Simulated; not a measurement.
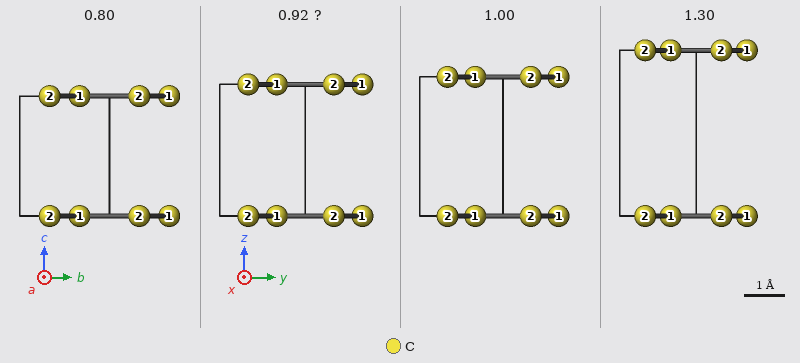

Energy scan for crystalline C (P6/mmm), in which the ratio of the cell's length along z to its lengths across, counted as 1 for the reference, is changed at fixed volume (a c/a path), with the atoms kept at their fractional coordinates. x, y and z are the Cartesian axes of the input. The picture is a ball-and-stick view of the cell of the calculation, repeated 2 × 2 × 1 with one cell outlined, seen along the a axis.

Level of theory: DFT PBE+D3(BJ), scalar-relativistic, plane waves, PAW. Set-up: plane-wave cutoff 420 eV; k-point mesh 30 × 30 × 18; occupations gaussian; smearing width 0.15 eV; no spin polarisation. Energies (free energies at the smearing named) are counted from the relaxed crystal.

| axial ratio over its reference value | ΔE (meV/atom) |
| --- | --- |
| 0.80 | 391 |
| 0.85 | 212 |
| 0.92 | ? |
| 0.96 | 14 |
| 1.00 | 0 |
| 1.05 | 21 |
| 1.10 | 80 |
| 1.20 | 301 |
| 1.30 | 631 |

One row is withheld. What is its energy?

Answer. A straight line between the two neighbours gives 86 meV/atom. A cubic through the four nearest rows (0.80, 0.85, 0.96, 1.00) gives, with Lagrange weights, (−0.1400)(391) + (0.4655)(212) + (0.9545)(14) + (−0.2800)(0) = 57 meV/atom. The calculation gives 58 meV/atom, so the cubic is 1 meV/atom too low and the straight line 28 meV/atom too high, as the curve bends upwards here.

The whole profile:

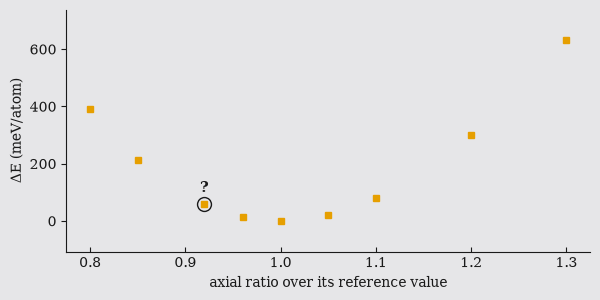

Time and hardware: 9 of the runs behind this (PBE+D3(BJ) single point; inputs of 2 atoms) took 8.2 to 13 s of wall time each (median 12 s), on one thread of Arm Neoverse V1. Launch command: `dft run input.yaml --threads 1 --pin off --max-ram 2560MiB --backend cpu --events-out ev --progress --plain --runs-dir out`. The hosts were shared with other jobs. The program was a development build.
